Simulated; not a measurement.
**Mo$_{8}$As$_{15}$: nudged elastic band (part 1 of 3)**

System: Mo$_{8}$As$_{15}$ (defect cell, 23 atoms in the cell).
Method: DFT with PBE, PAW plane waves, no spin polarisation.

The structure derives from an entry of the Crystallography Open Database. Figures and captions count atoms from 1; the log counts them from 0 in places.

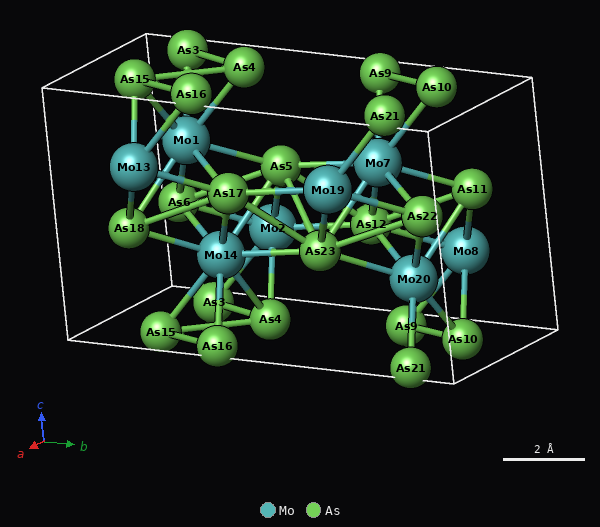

**Figure 1.** The starting structure (ball-and-stick view of the cell of the calculation, seen slightly off an axis; atoms are numbered from 1 in the order of the input).

**Input file**
```yaml
crystal:
  lattice:
    - [0.0, 6.625072, 0.0]
    - [9.101444, -3.312536, 0.0]
    - [-0.753421, 1.656268, -6.752886]
  atoms:
    - { symbol: Mo, position: [0.42367659, 0.19811448, 0.70292293] }
    - { symbol: Mo, position: [0.07753332, 0.30251867, 0.29971166] }
    - { symbol: As, position: [0.08309563, 0.12839771, 0.97501189] }
    - { symbol: As, position: [0.43769856, 0.37388972, 0.02622379] }
    - { symbol: As, position: [0.29853234, 0.4039046, 0.61138858] }
    - { symbol: As, position: [0.20640768, 0.09910025, 0.39484585] }
    - { symbol: Mo, position: [0.41700972, 0.6928549, 0.69867907] }
    - { symbol: Mo, position: [0.07686196, 0.80119581, 0.296328] }
    - { symbol: As, position: [0.08294424, 0.62701659, 0.96958025] }
    - { symbol: As, position: [0.43762658, 0.87315714, 0.03438494] }
    - { symbol: As, position: [0.30001522, 0.89930485, 0.60551347] }
    - { symbol: As, position: [0.20305481, 0.59724989, 0.39252919] }
    - { symbol: Mo, position: [0.9196461, 0.19614147, 0.70317418] }
    - { symbol: Mo, position: [0.57292843, 0.30166429, 0.2994766] }
    - { symbol: As, position: [0.58794688, 0.12678976, 0.96682694] }
    - { symbol: As, position: [0.9414185, 0.37316969, 0.02847986] }
    - { symbol: As, position: [0.79409117, 0.40103407, 0.60784039] }
    - { symbol: As, position: [0.69759617, 0.1027769, 0.39732427] }
    - { symbol: Mo, position: [0.91988956, 0.6987829, 0.70125777] }
    - { symbol: Mo, position: [0.57862682, 0.80151942, 0.29286968] }
    - { symbol: As, position: [0.94090412, 0.87377709, 0.02955034] }
    - { symbol: As, position: [0.79112581, 0.90259917, 0.60371983] }
    - { symbol: As, position: [0.69791483, 0.59831549, 0.39296667] }
kpoints:
  mp_grid: { grid: [2, 2, 2] }
magnetization:
  spin_polarized: false
scf:
  occupations: { method: cold, width: 0.15 }
hamiltonian:
  pseudopotentials: { kind: paw }
  xc: pbe
basis:
  ecutwfc: 420
neb:
  images: 5
  relax_end_points: true
  climbing: true
  f_tol: 0.05
  max_iterations: 40
  order_check: false
  final_atoms:
    - { symbol: Mo, position: [0.42367659, 0.19811448, 0.70292293] }
    - { symbol: Mo, position: [0.07753332, 0.30251867, 0.29971166] }
    - { symbol: As, position: [0.08309563, 0.12839771, 0.97501189] }
    - { symbol: As, position: [0.43769856, 0.37388972, 0.02622379] }
    - { symbol: As, position: [0.29853234, 0.4039046, 0.61138858] }
    - { symbol: As, position: [0.20640768, 0.09910025, 0.39484585] }
    - { symbol: Mo, position: [0.41700972, 0.6928549, 0.69867907] }
    - { symbol: Mo, position: [0.07686196, 0.80119581, 0.296328] }
    - { symbol: As, position: [0.08294424, 0.62701659, 0.96958025] }
    - { symbol: As, position: [0.58249653, 0.62885723, -0.02967774] }
    - { symbol: As, position: [0.30001522, 0.89930485, 0.60551347] }
    - { symbol: As, position: [0.20305481, 0.59724989, 0.39252919] }
    - { symbol: Mo, position: [0.9196461, 0.19614147, 0.70317418] }
    - { symbol: Mo, position: [0.57292843, 0.30166429, 0.2994766] }
    - { symbol: As, position: [0.58794688, 0.12678976, 0.96682694] }
    - { symbol: As, position: [0.9414185, 0.37316969, 0.02847986] }
    - { symbol: As, position: [0.79409117, 0.40103407, 0.60784039] }
    - { symbol: As, position: [0.69759617, 0.1027769, 0.39732427] }
    - { symbol: Mo, position: [0.91988956, 0.6987829, 0.70125777] }
    - { symbol: Mo, position: [0.57862682, 0.80151942, 0.29286968] }
    - { symbol: As, position: [0.94090412, 0.87377709, 0.02955034] }
    - { symbol: As, position: [0.79112581, 0.90259917, 0.60371983] }
    - { symbol: As, position: [0.69791483, 0.59831549, 0.39296667] }
```

Run on 4 threads of an Arm (aarch64) CPU, shared host.

Launched with:
```bash
dft run input.yaml --threads 4 --pin off --max-ram 8192MiB --backend cpu --events-out ev --progress --plain --runs-dir out
```

**The program's output**
```
Warning: neb: disabling space-group detection — the band's intermediate images generally break the endpoint symmetry, so no spatial operation reduces the k-mesh or symmetrises the density, except that a semilocal band can use its path's symmetry ahead of convergence; time reversal is kept, so that k and −k are solved as one point where they differ and the mesh holds both, and exact exchange and, on two spinor components, a DFT+U term hold to it where the run has them: on two components no moment then forms, and a state that bears one, which a typed moment (crystal.atoms[].spin; refused beside efield: under a hybrid functional) reaches, can lie lower, under hf by electronvolts; crystal.symmetry.detect: false (a key that needs symmetry detection or time reversal refuses this as the deck is read) with time_reversal: false beside it drops time reversal too
Engine: dft, aarch64-unknown-linux-gnu
Pseudopotentials: kind: paw
Pseudopotential: Mo, paw, valence charge 14, recommended cutoff 420 eV (normal), Mo.paw
Pseudopotential: As, paw, valence charge 15, recommended cutoff 420 eV (normal), As.paw
Functional definition: PBE
  parameter kappa = 0.804
  parameter beta = 0.06672455060314922
  exchange = pbe_x(kappa = kappa, mu = beta*pi^2/3)
  correlation = pbe_c(beta = beta)
parallel-image band execution: 2 concurrent image workers
NEB image 0
Crystal: 23 atoms, lattice volume = 407.184 Å³
Basis set: ecut = 420 eV, 7955 PW (Γ), exchange–correlation on 90×144×96 points (8 copies of the dense FFT grid, shifted against one another)
Bands: 203, of which v1, the nominal top of the filled ones, is band 169 counted from 1 (168 counted from 0)
Symmetry: 1 space group operations
k-points: 8
Non-local potential: Mo, projectors of the file, l = 0: 3, l = 1: 2, l = 2: 2, l = 3: 1
Non-local potential: As, projectors of the file, l = 0: 2, l = 1: 2, l = 2: 3, l = 3: 1
PAW form: soft (Blöchl's): semilocal exchange-correlation on the pseudo side does not see the compensation charge
PAW one-centre angular grid: Mo, 590 points (default); XC on 64 Gauss nodes
PAW one-centre angular grid: As, 590 points (default); XC on 64 Gauss nodes
Initial density: superposition of atomic densities (neutral atoms: chi_scale 0, normalization atom), corrected by the library's trained network
Initial wavefunctions: pseudopotential atomic-orbital guess
Functional: x = pbe(κ = 0.804, μ = 0.2195149727645171), c = pbe(β = 0.06672455060314922)
SCF iter   1: F=—  HF=-112493.974761 eV  |F-HF|=—  |Δ(HF+E_count)|=         —  Δρ=6.47e-3  dr2=2.35e-1  ethr=1.77e-3  ⟨swp⟩=5.2  Hψ=5411  notcnv=0
preconditioner: auto → Kerker (q_TF=auto, 2.644 Å⁻¹)  [metal: Δε(μ)=0.038 eV  Ē_g=7.515 eV  σ=0.150 eV  W_gap=0.16  n_scr=122 (ndim 8)  ℏωp=20.4 eV  f_vac=0.008  D(μ)=11.65/eV (n_scr^D=80)]
SCF iter   2: F=—  HF=-112493.975216 eV  |F-HF|=—  |Δ(HF+E_count)|=   4.55e-4  S|Δr|=    0.00e0  Δρ=3.67e-3  dr2=8.37e-2  ethr=6.98e-5  ⟨swp⟩=2.0  Hψ=1930  notcnv=0
SCF iter   3: F=—  HF=-112493.973699 eV  |F-HF|=—  |Δ(HF+E_count)|=   1.52e-3  S|Δr|=    0.00e0  Δρ=5.67e-4  dr2=4.35e-3  ethr=2.48e-5  ⟨swp⟩=2.0  Hψ=1743  notcnv=0
SCF iter   4: F=—  HF=-112493.973149 eV  |F-HF|=—  |Δ(HF+E_count)|=   5.51e-4  S|Δr|=    0.00e0  Δρ=2.27e-4  dr2=7.58e-4  ethr=1.29e-6  ⟨swp⟩=2.0  Hψ=2716  notcnv=0
SCF iter   5: F=—  HF=-112493.972924 eV  |F-HF|=—  |Δ(HF+E_count)|=   2.25e-4  S|Δr|=    0.00e0  Δρ=1.40e-4  dr2=2.12e-4  ethr=2.25e-7  ⟨swp⟩=2.0  Hψ=2713  notcnv=0
SCF iter   6: F=—  HF=-112493.972915 eV  |F-HF|=—  |Δ(HF+E_count)|=   8.50e-6  S|Δr|=    0.00e0  Δρ=4.79e-5  dr2=3.34e-5  ethr=6.29e-8  ⟨swp⟩=2.0  Hψ=2159  notcnv=0
SCF iter   7: F=—  HF=-112493.973183 eV  |F-HF|=—  |Δ(HF+E_count)|=   2.68e-4  S|Δr|=    0.00e0  Δρ=2.05e-5  dr2=5.09e-6  ethr=9.91e-9  ⟨swp⟩=2.0  Hψ=1937  notcnv=0
SCF iter   8: F=—  HF=-112493.973183 eV  |F-HF|=—  |Δ(HF+E_count)|=   1.04e-7  S|Δr|=    0.00e0  Δρ=6.50e-6  dr2=5.97e-7  ethr=1.51e-9  ⟨swp⟩=2.0  Hψ=2196  notcnv=0
SCF iter   9: F=—  HF=-112493.973183 eV  |F-HF|=—  |Δ(HF+E_count)|=   4.32e-8  S|Δr|=    0.00e0  Δρ=3.13e-6  dr2=1.14e-7  ethr=2.97e-11  ⟨swp⟩=4.0  Hψ=5637  notcnv=0
SCF iter  10: F=-112493.973183 eV  HF=-112493.973183 eV  |F-HF|=1.24e-8  |Δ(HF+E_count)|=   5.53e-8  S|Δr|=    0.00e0  Δρ=1.54e-6  dr2=2.35e-8  ethr=2.97e-11  ⟨swp⟩=4.0  Hψ=5563  notcnv=0
SCF 1 converged in 10 iterations: F = -112493.973183 eV  dr2 = 2.35e-8
  greatest PAW one-centre occupation: 0.999 electrons in one spin orbital (limit 2), on the As atom at site 2 (counted from 0), in its partial waves of l = 2
NSCF: frozen V_eff on 8 k-points
NEB image 6
SCF iter   1: F=—  HF=-112494.027779 eV  |F-HF|=—  |Δ(HF+E_count)|=         —  Δρ=6.50e-3  dr2=2.08e-1  ethr=1.77e-3  ⟨swp⟩=5.1  Hψ=5376  notcnv=0
preconditioner: auto → Kerker (q_TF=auto, 2.644 Å⁻¹)  [metal: Δε(μ)=0.054 eV  Ē_g=7.524 eV  σ=0.150 eV  W_gap=0.26  n_scr=122 (ndim 8)  ℏωp=20.4 eV  f_vac=0.009  D(μ)=10.21/eV (n_scr^D=70)]
SCF iter   2: F=—  HF=-112494.029014 eV  |F-HF|=—  |Δ(HF+E_count)|=   1.24e-3  S|Δr|=    0.00e0  Δρ=3.68e-3  dr2=7.41e-2  ethr=6.18e-5  ⟨swp⟩=2.0  Hψ=1948  notcnv=0
SCF iter   3: F=—  HF=-112494.028318 eV  |F-HF|=—  |Δ(HF+E_count)|=   6.96e-4  S|Δr|=    0.00e0  Δρ=5.42e-4  dr2=3.70e-3  ethr=2.20e-5  ⟨swp⟩=2.0  Hψ=1752  notcnv=0
SCF iter   4: F=—  HF=-112494.027899 eV  |F-HF|=—  |Δ(HF+E_count)|=   4.19e-4  S|Δr|=    0.00e0  Δρ=2.15e-4  dr2=6.51e-4  ethr=1.10e-6  ⟨swp⟩=2.0  Hψ=2257  notcnv=0
SCF iter   5: F=—  HF=-112494.027709 eV  |F-HF|=—  |Δ(HF+E_count)|=   1.90e-4  S|Δr|=    0.00e0  Δρ=1.31e-4  dr2=2.01e-4  ethr=1.93e-7  ⟨swp⟩=2.0  Hψ=2703  notcnv=0
SCF iter   6: F=—  HF=-112494.027708 eV  |F-HF|=—  |Δ(HF+E_count)|=   1.18e-6  S|Δr|=    0.00e0  Δρ=4.67e-5  dr2=3.17e-5  ethr=5.95e-8  ⟨swp⟩=2.0  Hψ=2152  notcnv=0
SCF iter   7: F=—  HF=-112494.027968 eV  |F-HF|=—  |Δ(HF+E_count)|=   2.60e-4  S|Δr|=    0.00e0  Δρ=1.97e-5  dr2=4.77e-6  ethr=9.42e-9  ⟨swp⟩=2.0  Hψ=1951  notcnv=0
SCF iter   8: F=—  HF=-112494.027968 eV  |F-HF|=—  |Δ(HF+E_count)|=   1.89e-7  S|Δr|=    0.00e0  Δρ=6.33e-6  dr2=5.39e-7  ethr=1.42e-9  ⟨swp⟩=2.0  Hψ=2151  notcnv=0
SCF iter   9: F=—  HF=-112494.027968 eV  |F-HF|=—  |Δ(HF+E_count)|=   5.73e-8  S|Δr|=    0.00e0  Δρ=3.19e-6  dr2=1.18e-7  ethr=2.97e-11  ⟨swp⟩=4.0  Hψ=5626  notcnv=0
SCF iter  10: F=-112494.027968 eV  HF=-112494.027968 eV  |F-HF|=8.27e-9  |Δ(HF+E_count)|=   4.61e-8  S|Δr|=    0.00e0  Δρ=1.51e-6  dr2=1.98e-8  ethr=2.97e-11  ⟨swp⟩=4.0  Hψ=5564  notcnv=0
SCF 2 converged in 10 iterations: F = -112494.027968 eV  dr2 = 1.98e-8
[... from here on the iterations of each SCF are left out, up to the last one ...]
NSCF: frozen V_eff on 8 k-points
NEB end point (image 0): max|allowed force component| = 1.394e0 eV/Å (the criterion of neb.relax_end_points is 1.000e-2)
NEB end point (image 6): max|allowed force component| = 1.426e0 eV/Å (the criterion of neb.relax_end_points is 1.000e-2)
NEB image 0, for its relaxation
Initial density: handed on by an earlier stage of this run
Initial wavefunctions: those handed on with the density
preconditioner: auto → Kerker (q_TF=auto, 2.644 Å⁻¹)  [metal: Δε(μ)=0.026 eV  Ē_g=7.525 eV  σ=0.150 eV  W_gap=0.11  n_scr=122 (ndim 8)  ℏωp=20.4 eV  f_vac=0.007  D(μ)=12.10/eV (n_scr^D=82)]
SCF 3 converged in 2 iterations: F = -112493.973183 eV  dr2 = 1.41e-8
NEB image 0, for its relaxation
preconditioner: auto → Kerker (q_TF=auto, 2.644 Å⁻¹)  [metal: Δε(μ)=0.026 eV  Ē_g=7.542 eV  σ=0.150 eV  W_gap=0.12  n_scr=122 (ndim 8)  ℏωp=20.4 eV  f_vac=0.007  D(μ)=10.16/eV (n_scr^D=70)]
SCF 4 converged in 10 iterations: F = -112494.695538 eV  dr2 = 4.70e-8
NEB image 0, for its relaxation
preconditioner: auto → Kerker (q_TF=auto, 2.644 Å⁻¹)  [metal: Δε(μ)=0.092 eV  Ē_g=7.521 eV  σ=0.150 eV  W_gap=0.44  n_scr=122 (ndim 8)  ℏωp=20.4 eV  f_vac=0.005  D(μ)=9.76/eV (n_scr^D=64)]
SCF 5 converged in 9 iterations: F = -112494.766120 eV  dr2 = 4.93e-8
NEB image 0, for its relaxation
preconditioner: auto → Kerker (q_TF=auto, 2.644 Å⁻¹)  [metal: Δε(μ)=0.082 eV  Ē_g=7.528 eV  σ=0.150 eV  W_gap=0.39  n_scr=122 (ndim 8)  ℏωp=20.4 eV  f_vac=0.006  D(μ)=9.66/eV (n_scr^D=64)]
SCF 6 converged in 8 iterations: F = -112494.794166 eV  dr2 = 3.27e-8
NEB image 0, for its relaxation
preconditioner: auto → Kerker (q_TF=auto, 2.644 Å⁻¹)  [metal: Δε(μ)=0.084 eV  Ē_g=7.527 eV  σ=0.150 eV  W_gap=0.40  n_scr=122 (ndim 8)  ℏωp=20.4 eV  f_vac=0.006  D(μ)=9.65/eV (n_scr^D=64)]
SCF 7 converged in 6 iterations: F = -112494.794870 eV  dr2 = 3.01e-8
NEB image 0, for its relaxation
preconditioner: auto → Kerker (q_TF=auto, 2.644 Å⁻¹)  [metal: Δε(μ)=0.083 eV  Ē_g=7.527 eV  σ=0.150 eV  W_gap=0.40  n_scr=122 (ndim 8)  ℏωp=20.4 eV  f_vac=0.006  D(μ)=9.60/eV (n_scr^D=64)]
SCF 8 converged in 4 iterations: F = -112494.795012 eV  dr2 = 9.91e-8
NEB image 0
SCF 9 converged in 2 iterations: F = -112494.795012 eV  dr2 = 6.73e-8
NSCF: frozen V_eff on 8 k-points
NEB end point (image 0): relaxed in 39 SCF iterations, 0.821829 eV lower, largest move of an atom 0.212 Å; not tested for a saddle point
NEB image 6, for its relaxation
preconditioner: auto → Kerker (q_TF=auto, 2.644 Å⁻¹)  [metal: Δε(μ)=0.036 eV  Ē_g=7.532 eV  σ=0.150 eV  W_gap=0.15  n_scr=122 (ndim 8)  ℏωp=20.4 eV  f_vac=0.009  D(μ)=10.97/eV (n_scr^D=78)]
SCF 10 converged in 2 iterations: F = -112494.027968 eV  dr2 = 1.18e-8
NEB image 6, for its relaxation
preconditioner: auto → Kerker (q_TF=auto, 2.644 Å⁻¹)  [metal: Δε(μ)=0.029 eV  Ē_g=7.538 eV  σ=0.150 eV  W_gap=0.14  n_scr=122 (ndim 8)  ℏωp=20.4 eV  f_vac=0.006  D(μ)=10.44/eV (n_scr^D=70)]
SCF 11 converged in 10 iterations: F = -112494.640348 eV  dr2 = 4.95e-8
NEB image 6, for its relaxation
preconditioner: auto → Kerker (q_TF=auto, 2.644 Å⁻¹)  [metal: Δε(μ)=0.060 eV  Ē_g=7.548 eV  σ=0.150 eV  W_gap=0.29  n_scr=122 (ndim 8)  ℏωp=20.4 eV  f_vac=0.007  D(μ)=10.19/eV (n_scr^D=70)]
SCF 12 converged in 9 iterations: F = -112494.596028 eV  dr2 = 5.62e-8
NEB image 6, for its relaxation
preconditioner: auto → Kerker (q_TF=auto, 2.644 Å⁻¹)  [metal: Δε(μ)=0.066 eV  Ē_g=7.531 eV  σ=0.150 eV  W_gap=0.32  n_scr=122 (ndim 8)  ℏωp=20.4 eV  f_vac=0.006  D(μ)=10.03/eV (n_scr^D=70)]
SCF 13 converged in 8 iterations: F = -112494.789612 eV  dr2 = 6.45e-8
NEB image 6, for its relaxation
preconditioner: auto → Kerker (q_TF=auto, 2.644 Å⁻¹)  [metal: Δε(μ)=0.082 eV  Ē_g=7.528 eV  σ=0.150 eV  W_gap=0.39  n_scr=122 (ndim 8)  ℏωp=20.4 eV  f_vac=0.006  D(μ)=9.33/eV (n_scr^D=56)]
SCF 14 converged in 7 iterations: F = -112494.792632 eV  dr2 = 8.12e-8
NEB image 6, for its relaxation
SCF 15 converged in 7 iterations: F = -112494.792001 eV  dr2 = 3.08e-8
NEB image 6, for its relaxation
preconditioner: auto → Kerker (q_TF=auto, 2.644 Å⁻¹)  [metal: Δε(μ)=0.082 eV  Ē_g=7.527 eV  σ=0.150 eV  W_gap=0.39  n_scr=122 (ndim 8)  ℏωp=20.4 eV  f_vac=0.006  D(μ)=9.55/eV (n_scr^D=62)]
SCF 16 converged in 6 iterations: F = -112494.794858 eV  dr2 = 6.02e-8
NEB image 6, for its relaxation
SCF 17 converged in 5 iterations: F = -112494.795032 eV  dr2 = 8.77e-8
NEB image 6
preconditioner: auto → Kerker (q_TF=auto, 2.644 Å⁻¹)  [metal: Δε(μ)=0.083 eV  Ē_g=7.527 eV  σ=0.150 eV  W_gap=0.40  n_scr=122 (ndim 8)  ℏωp=20.4 eV  f_vac=0.006  D(μ)=9.59/eV (n_scr^D=64)]
SCF 18 converged in 2 iterations: F = -112494.795032 eV  dr2 = 5.11e-8
NSCF: frozen V_eff on 8 k-points
NEB end point (image 6): relaxed in 54 SCF iterations, 0.767064 eV lower, largest move of an atom 0.198 Å; not tested for a saddle point
NEB image 1
preconditioner: auto → Kerker (q_TF=auto, 2.644 Å⁻¹)  [metal: Δε(μ)=0.034 eV  Ē_g=7.515 eV  σ=0.150 eV  W_gap=0.15  n_scr=122 (ndim 8)  ℏωp=20.4 eV  f_vac=0.004  D(μ)=11.65/eV (n_scr^D=80)]
SCF 19 converged in 9 iterations: F = -112494.397658 eV  dr2 = 3.60e-8
NEB image 2
preconditioner: auto → Kerker (q_TF=auto, 2.644 Å⁻¹)  [metal: Δε(μ)=0.035 eV  Ē_g=7.515 eV  σ=0.150 eV  W_gap=0.15  n_scr=122 (ndim 8)  ℏωp=20.4 eV  f_vac=0.003  D(μ)=14.83/eV (n_scr^D=114)]
SCF 20 converged in 9 iterations: F = -112493.822098 eV  dr2 = 4.53e-8
NEB image 3
preconditioner: auto → Kerker (q_TF=auto, 2.644 Å⁻¹)  [metal: Δε(μ)=0.061 eV  Ē_g=7.517 eV  σ=0.150 eV  W_gap=0.24  n_scr=122 (ndim 8)  ℏωp=20.4 eV  f_vac=0.003  D(μ)=14.95/eV (n_scr^D=114)]
SCF 21 converged in 9 iterations: F = -112493.620805 eV  dr2 = 4.48e-8
NEB image 4
SCF 22 converged in 9 iterations: F = -112493.822047 eV  dr2 = 4.49e-8
NEB image 5
preconditioner: auto → Kerker (q_TF=auto, 2.644 Å⁻¹)  [metal: Δε(μ)=0.034 eV  Ē_g=7.515 eV  σ=0.150 eV  W_gap=0.15  n_scr=122 (ndim 8)  ℏωp=20.4 eV  f_vac=0.004  D(μ)=11.64/eV (n_scr^D=80)]
SCF 23 converged in 9 iterations: F = -112494.397086 eV  dr2 = 3.64e-8
NEB iter   1: max|band force component| = 2.499e0 eV/Å  barrier→ = 1.1742 eV  barrier← = 1.1742 eV  Δτ_max = 0.1472 Å  (69 SCF iters)
```

The run behind this (23 atoms in its input) took 7.9 min on 4 threads (processor not recorded). The program was a development build.
